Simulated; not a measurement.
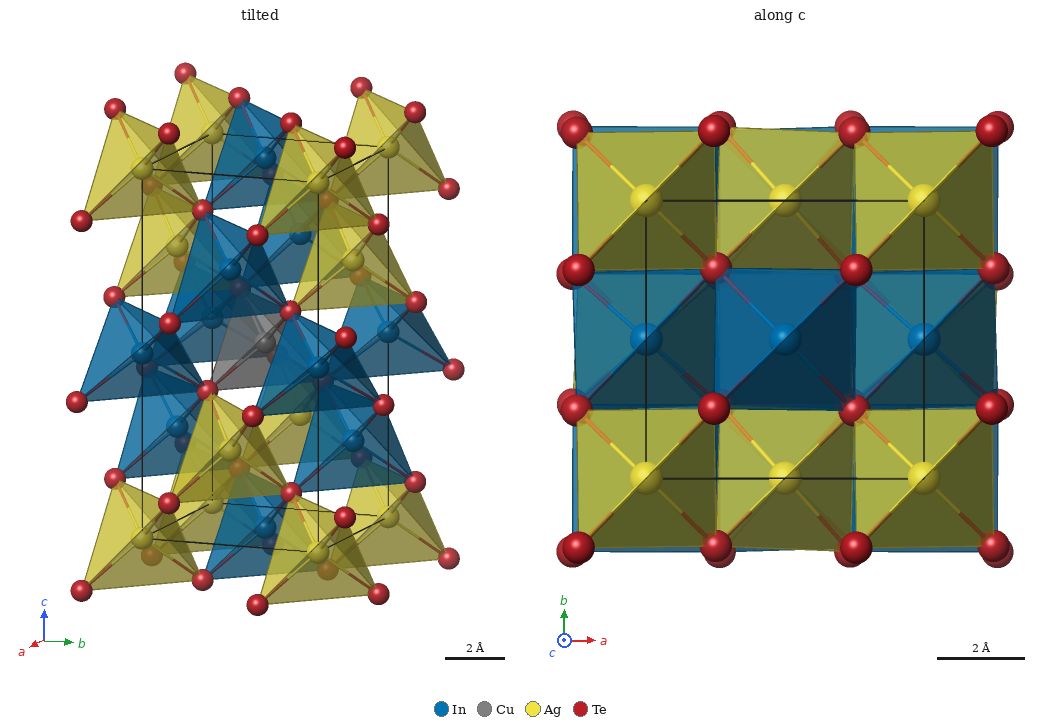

Crystal structure, polyhedral style, seen slightly off an axis and along the c axis. Lines trace the edges of the conventional unit cell. Some atoms of the next cells are drawn as well.

In4CuAg3Te8, space group P-4 (No. 81), a = 6.430 Å, b = 6.430 Å, c = 12.811 Å, α = 90.00°, β = 90.00°, γ = 90.00°. The initial geometry was a structure listed in the Materials Project. Earlier steps of the study may have refined or changed the cell and positions. It went into a calculation with the program.

This one geometry was computed with an electronic-structure code (DFT, plane waves, PAW) at three levels of theory: r2SCAN, HSE06 and PBE. It was relaxed beforehand with r2SCAN.

Q: How does the band gap change with the level of theory?

A: PBE: a gap of 0.10 eV, direct; r2SCAN: a gap of 0.48 eV, direct; HSE06: a gap of 0.94 eV, direct.

Q: Collect the results in a table.

A:
| level | cutoff (eV) | k-mesh of the run's cell | gap (eV) | pressure (GPa) |
| --- | --- | --- | --- | --- |
| r2SCAN | 500 | 4×4×2 | 0.48 | 0.0 |
| HSE06 | 420 | 2×2×2 | 0.94 | 0.2 |
| PBE | 420 | 4×4×2 | 0.10 | 1.2 |

Gaps are taken on the k-mesh, the band path or extra points of each run.

Wall-clock times with 16 atoms in the input: r2SCAN single point, 8.5 s; PBE band structure, 9.5 s; HSE06 single point, 94 s. They ran on one NVIDIA H100 GPU, with 2 threads of AMD EPYC 7R13 (Zen 3). This isn't a like-for-like benchmark. The hosts were shared with other jobs. The program was a development build.
